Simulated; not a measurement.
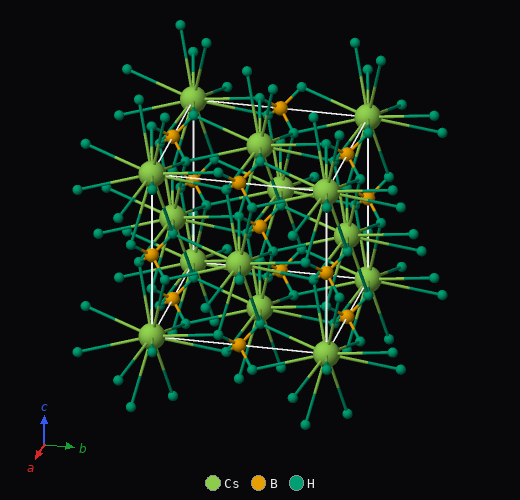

CsBH4, space group F-43m (No. 216), a = 7.297 Å, b = 7.297 Å, c = 7.297 Å, α = 90.00°, β = 90.00°, γ = 90.00°

```json
{"site": "Cs", "Wyckoff": "4a", "x": "0.0000", "y": "0.0000", "z": "0.0000"}
{"site": "B", "Wyckoff": "4b", "x": "0.5000", "y": "0.0000", "z": "0.0000"}
{"site": "H", "Wyckoff": "16e", "x": "0.0973", "y": "0.4027", "z": "0.0973"}
```

Origin: the geometry relaxed with DFT PBE+D3(BJ), scalar-relativistic, plane waves, PAW.

How is the cell volume shared among the sites in a plain Voronoi partition?

```csv
site,faces above 1 % of the sphere,volume (Å³),solid angle by neighbour (%)
Cs,12,23.83,H 100
B,4,3.22,H 100
H,10,17.52,H 50 B 25 Cs 25
```

Weighted by multiplicity the volumes add up to the cell volume, 388.6 Å³.

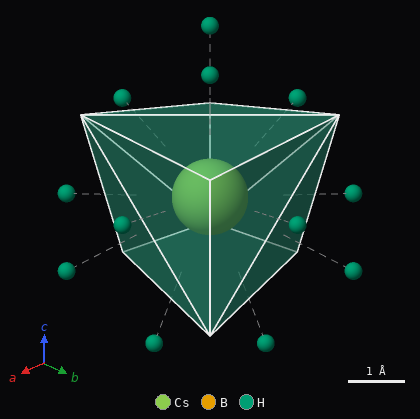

The computed Voronoi cell of Cs, with the neighbours that bound it.

Timing: the PBE+D3(BJ) cell relaxation behind this (6 atoms in its input) took 5.1 s (wall time) on 2 threads of Arm Neoverse V1, with a peak memory of 0.37 GiB. The host was shared, so the time is rough. The program was a development build.
